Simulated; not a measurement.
Nb$_{2}$O$_{5}$: several calculations on one system

## 1. Relaxation

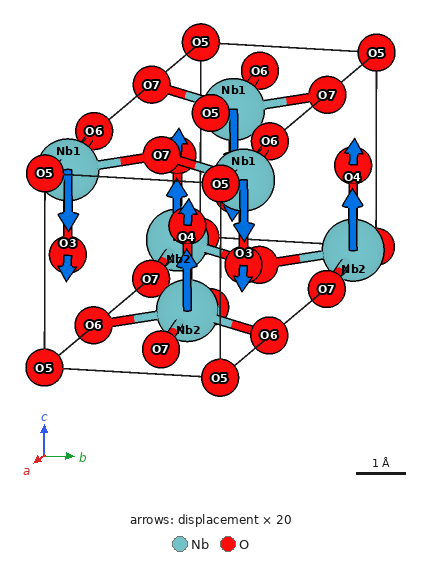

A relaxation of solid Nb2O5 (set up in C2/m). The starting structure is drawn; blue arrows show the displacements (the part carried along by the change of the cell is left out), 20 times their true length.

A ball-and-stick model of the conventional cell (2 times the calculation's cell), seen slightly off an axis. Lengths and directions refer to the drawn axes.

Case: biaxial strain in the a-b plane of -3.0 %; c and atoms relaxed.

Method: DFT r2SCAN, scalar-relativistic, plane waves, PAW.

Input file:
```yaml
crystal:
  lattice:
    - [6.254045729, -1.8545706589, 0.0074595009]
    - [6.254045729, 1.8545706589, 0.0074595009]
    - [-0.0522078455, 0.0, 4.0540621787]
  atoms:
    - { symbol: Nb, position: [0.8533973174, 0.8533973174, 0.9190117616] }
    - { symbol: Nb, position: [0.1466026826, 0.1466026826, 0.0809882384] }
    - { symbol: O, position: [0.8516787257, 0.8516787257, 0.481072119] }
    - { symbol: O, position: [0.1483212743, 0.1483212743, 0.518927881] }
    - { symbol: O, position: [0.0, 0.0, 0.0] }
    - { symbol: O, position: [0.68465507, 0.68465507, 0.0049384053] }
    - { symbol: O, position: [0.31534493, 0.31534493, 0.9950615947] }
basis:
  ecutwfc: 500
kpoints:
  mp_grid: { grid: [6, 6, 6] }
hamiltonian:
  xc: r2scan
scf:
  occupations: { method: gaussian, width: 0.02 }
output:
  forces: true
  stress: true
  eigenvalues: true
relax:
  adjacent_minimum: "off"
  f_tol: 0.008
  max_steps: 40
  cell: { stress_tol: 0.015, fix: [a, b, gamma] }
```

Command:
```bash
dft run input.yaml --threads 2 --pin off --max-ram 5120MiB --backend cpu --events-out ev --progress --plain --runs-dir out
```

> Atoms of which element are displaced furthest, and by how much?

Niobium: up to 0.066 Å, against 0.029 Å for oxygen.

> What did the optimiser do to the structure, and how much energy did it gain?

The largest moves relative to the cell, 0.066 Å, are those of Nb1 and Nb2. Nb1 goes along −c. Largest moves by element: Nb 0.066 Å, O 0.029 Å. Cell: a unchanged at 12.508 Å, b unchanged at 3.709 Å, c 4.054 → 4.095 Å (+1.0 %), β 90.7° → 91.1°. Volume +1.0 %. Near-neighbour distances that change, for instance: Nb1–O3 2.279 → 2.340 Å, Nb1–Nb2 3.256 → 3.287 Å, Nb1–O3 (another image) 1.775 → 1.755 Å, Nb1–O6 2.143 → 2.159 Å. Bond angles that change, for instance: O5–Nb1–O6 160.5° → 156.5°, O3–Nb1–O6 99.3° → 101.9°, O3–Nb1–O7 99.1° → 101.3°. The space group stays C2/m (No. 12). The energy falls by 5.3 meV per atom in 5 accepted moves (6 points after the start). The largest force component goes from 0.71 to 0.0036 eV/Å. The pressure goes from 9.52 to 7.46 GPa. The SCF was repeated once at an unchanged geometry on a basis and grid sized afresh for the cell, which shifted the energy by 0.1 meV per atom at most.

## 2. Relaxation

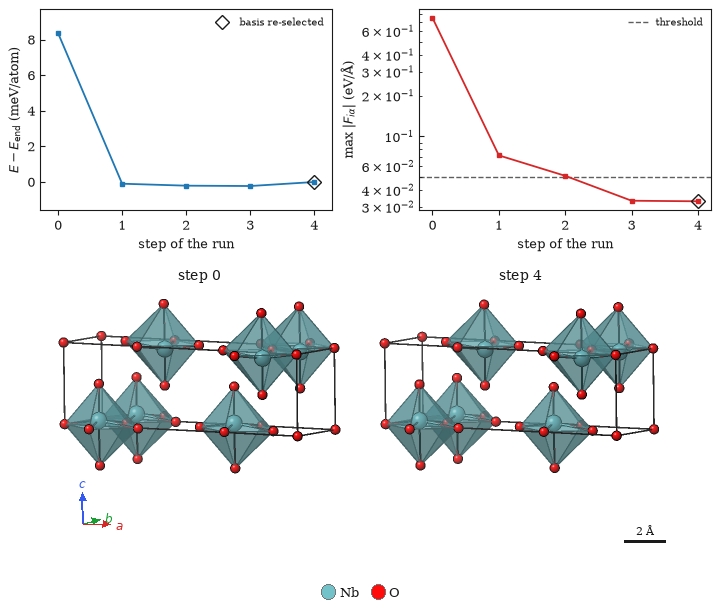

First and last geometry of a relaxation of crystalline Nb$_{2}$O$_{5}$ (set up in C2/m) (coarse preliminary run), with the history of the run. The picture is a polyhedral view of the conventional cell (2 times the calculation's cell), seen from a free direction. Lengths and directions refer to the drawn axes.

Computed with an electronic-structure code, DFT r2SCAN, scalar-relativistic, plane waves, PAW. Settings: plane-wave cutoff 500 eV; k-point mesh 6 × 6 × 6; occupations gaussian; smearing width 0.1 eV; no spin polarisation; cell and atoms relaxed; force threshold 0.05 eV/Å; at most 80 steps.

Question: What do the curves and the structures tell?

Answer: It converged. After 3 accepted moves (4 points after the start) the energy has fallen by 8.4 meV per atom. Largest force component: 0.75 eV/Å at the start, 0.033 eV/Å at the end. Pressure: −5.99 GPa at the start and −0.05 GPa at the end. The SCF was repeated once at an unchanged geometry on a basis and grid sized afresh for the cell, which shifted the energy by 0.2 meV per atom at most. The largest moves relative to the cell, 0.015 Å, are those of O atoms. By element the largest moves are O 0.015 Å, Nb 0.010 Å. The volume changes by −2.7 %, with a 13.007 → 12.898 Å (−0.8 %), b 3.859 → 3.826 Å (−0.9 %), c 4.019 → 3.978 Å (−1.0 %), β 90.8° → 90.7°. Some distances before and after: Nb–O 1.798 → 1.776 Å, Nb–O 1.921 → 1.903 Å, Nb–O 2.010 → 1.992 Å, Nb–O 2.221 → 2.203 Å. The space group stays C2/m (No. 12).

## 3. Series

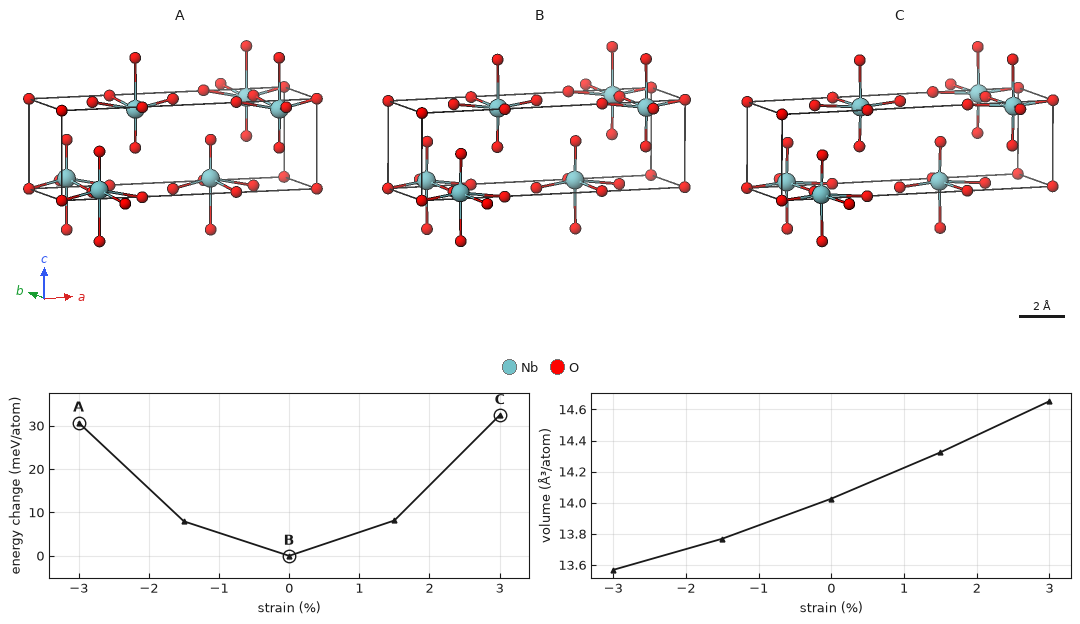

Members of a series of calculations on a crystal of Nb2O5 (set up in C2/m), marked on the first curve. Style: ball-and-stick. Shown: the conventional cell (2 times the calculation's cell), slightly off an axis. Lengths and directions refer to the drawn axes.

Level of theory: DFT r2SCAN, scalar-relativistic, plane waves, PAW. (plane-wave cutoff 500 eV; k-point mesh 6 × 6 × 6; occupations gaussian; smearing width 0.02 eV; no spin polarisation)

Describe the series.

Biaxial strain in the a–b plane, c and atoms relaxed. A (strain −3.0 %): energy change 30.7 meV/atom, volume 13.57 Å³ per atom. B (strain 0.0 %): energy change 0.0 meV/atom, volume 14.03 Å³ per atom. C (strain 3.0 %): energy change 32.4 meV/atom, volume 14.65 Å³ per atom. The rest compares A with C. Cell: a 12.508 → 13.282 Å (+6.2 %), b 3.709 → 3.939 Å (+6.2 %), c 4.095 → 3.922 Å (−4.2 %), β 91.1° → 90.6°. Volume +8.0 %. Near-neighbour distances before and after: Nb–O 2.340 → 2.131 Å, Nb–O 2.159 → 2.258 Å, Nb–O 1.951 → 2.044 Å.

Wall-clock times with 7 atoms in the input, where recorded: r2SCAN single point, 14 s; r2SCAN cell relaxation (5 runs), 64 s to 2.2 min each. They ran on 2 threads of Arm Neoverse V2 or Intel Xeon at 2.7 GHz. Each time covers all that its run computed. The hosts were shared with other jobs. The program was a development build.
